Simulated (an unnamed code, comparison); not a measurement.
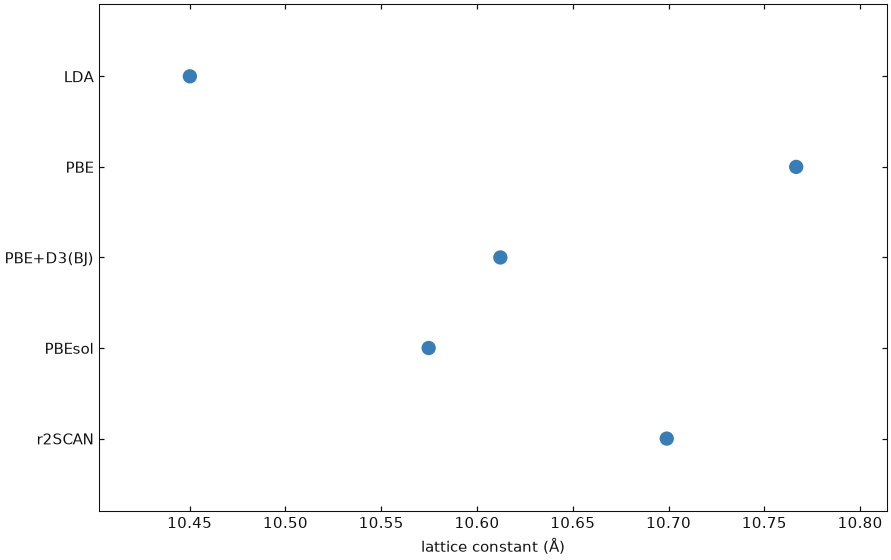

The plot gives the lattice constant a (P4nc, standard setting) of Ba₅In₄Bi₅ (tetragonal, noncentrosymmetric), space group P4nc (No. 104) by several levels of theory; the measured value is left out.

How it was computed, with the unnamed code: density functional and related methods for the ideal system with static nuclei, beside a published experiment.

| setting | value |
| --- | --- |
| measurement temperature | 293 K |

The measurement: single crystal X-ray diffraction; In-flux-grown single crystal.

Settings: LDA: 420 eV, k mesh 4×4×4, own relaxed cell; PBE: 420 eV, k mesh 4×4×4, own relaxed cell; PBE+D3(BJ): 420 eV, k mesh 4×4×4, own relaxed cell; PBEsol: 420 eV, k mesh 4×4×4, own relaxed cell; r2SCAN: 500 eV, k mesh 4×4×4, own relaxed cell.

**What does the experiment give, and which level comes nearest?**

The measured value is 10.6132 ± 0.0006 Å. Nearest: PBE+D3(BJ). From nearest to farthest: PBE+D3(BJ) 10.61 (under 0.05 % off); PBEsol 10.57 (−0.4 %); r2SCAN 10.70 (+0.8 %); PBE 10.77 (+1.4 %); LDA 10.45 (−1.5 %) (values in Å). The measurement lies within the span of the levels: LDA falls short and PBE overshoots, the usual pattern of over- and underbinding.

Note: about the measurement and the calculation: same quantity in the same P4nc setting; measured at 293 K, computed for static nuclei.

Notes kept with the whole set of runs made for this paper; some concern runs or levels that aren't shown here:
- Cells, moduli and phonons were computed without spin-orbit coupling.

Wall times with 28 atoms in the input, where recorded: PBE single point, 7.1 s; PBE cell relaxation, 3.8 min; LDA cell relaxation, 4.1 min; PBE+D3(BJ) cell relaxation, 4.1 min; PBEsol cell relaxation, 4.2 min; r2SCAN cell relaxation, 6 min. They ran on 8 threads of Intel Xeon 6975P-C (Granite Rapids). Each time covers all that its run computed. The hosts were shared, so the times are rough. The unnamed code was a development build.
